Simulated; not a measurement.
System: Ge, space group Ia-3 (No. 206).

Structure:
```
CELL_PARAMETERS angstrom
-3.46966 3.46966 3.46966
3.46966 -3.46966 3.46966
3.46966 3.46966 -3.46966
ATOMIC_POSITIONS crystal
Ge 0.50000 0.00000 0.79584
Ge 0.79584 0.50000 0.00000
Ge 0.00000 0.79584 0.50000
Ge 0.70416 0.70416 0.70416
Ge 0.50000 0.00000 0.20416
Ge 0.20416 0.50000 0.00000
Ge 0.00000 0.20416 0.50000
Ge 0.29584 0.29584 0.29584
```

Displacement pattern for amplitude 1 (x, y, z for each atom, in the order of the cell):
```
atom      x      y      z
 Ge1   0.14  -0.14  -0.58
 Ge2  -0.58   0.14  -0.14
 Ge3  -0.14  -0.58   0.14
 Ge4   0.58   0.58   0.58
 Ge5   0.14  -0.14  -0.58
 Ge6  -0.58   0.14  -0.14
 Ge7  -0.14  -0.58   0.14
 Ge8   0.58   0.58   0.58
```

Computed with an electronic-structure code: a normal mode of the cell frozen into a crystal at growing amplitude, by plane-wave density functional theory with PAW datasets, free energies less that of the undisturbed cell; scalar-relativistic. Level: PBEsol, no spin polarisation.

- wave cutoff: 420 eV
- k mesh: 8×8×8
- occupations: Gaussian
- smearing width: 0.15 eV
- k shift: (0, 0, 0) (mesh steps)
- start: relaxed

The points at mode amplitude −0.09, −0.03, 0.06 and 0.12 follow from computed ones by symmetry.

Describe the result: the energy change against mode amplitude. The mode amplitude takes the values −0.120, −0.090, −0.060, −0.030, 0.000, 0.015, 0.030, 0.045, 0.060, 0.075, 0.090, 0.105, 0.120 Å.

The energy rises on both sides of the starting structure, which is therefore the lowest of these points. The energy change is 43.0 meV/cell at mode amplitude −0.120 Å and 43.0 meV/cell at 0.120 Å; the lowest computed point is at mode amplitude 0.000 Å (0.0 meV/cell), and no other minimum shows. The harmonic force constant k (E = k x²/2 near the start) is 5.99 eV/Å². The phonon wavenumber is 72.8 cm⁻¹.

```json
{"mode amplitude, largest move (Å)": "-0.120", "energy change (meV/cell)": "43.0"}
{"mode amplitude, largest move (Å)": "-0.090", "energy change (meV/cell)": "24.2"}
{"mode amplitude, largest move (Å)": "-0.060", "energy change (meV/cell)": "10.8"}
{"mode amplitude, largest move (Å)": "-0.030", "energy change (meV/cell)": "2.7"}
{"mode amplitude, largest move (Å)": "0.000", "energy change (meV/cell)": "0.0"}
{"mode amplitude, largest move (Å)": "0.015", "energy change (meV/cell)": "0.7"}
{"mode amplitude, largest move (Å)": "0.030", "energy change (meV/cell)": "2.7"}
{"mode amplitude, largest move (Å)": "0.045", "energy change (meV/cell)": "6.1"}
{"mode amplitude, largest move (Å)": "0.060", "energy change (meV/cell)": "10.8"}
{"mode amplitude, largest move (Å)": "0.075", "energy change (meV/cell)": "16.8"}
{"mode amplitude, largest move (Å)": "0.090", "energy change (meV/cell)": "24.2"}
{"mode amplitude, largest move (Å)": "0.105", "energy change (meV/cell)": "32.9"}
{"mode amplitude, largest move (Å)": "0.120", "energy change (meV/cell)": "43.0"}
```

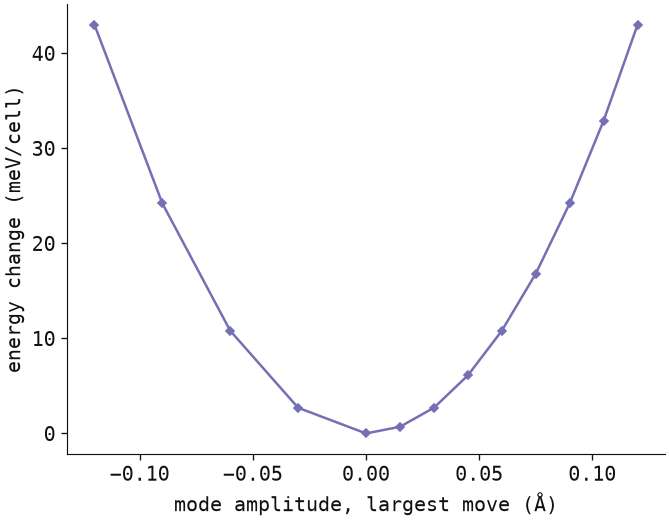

Timing: 9 of the runs behind this (PBEsol single point; inputs of 8 atoms) took 11 to 17 s of wall time each (median 12 s), on 2 threads of AMD EPYC 9R45 (Zen 5) or Arm Neoverse V2. Launch command: `dft run input.yaml --threads 2 --pin off --max-ram 5120MiB --backend cpu --events-out ev --progress --plain --runs-dir out`. The hosts were shared with other jobs. The program was a development build.
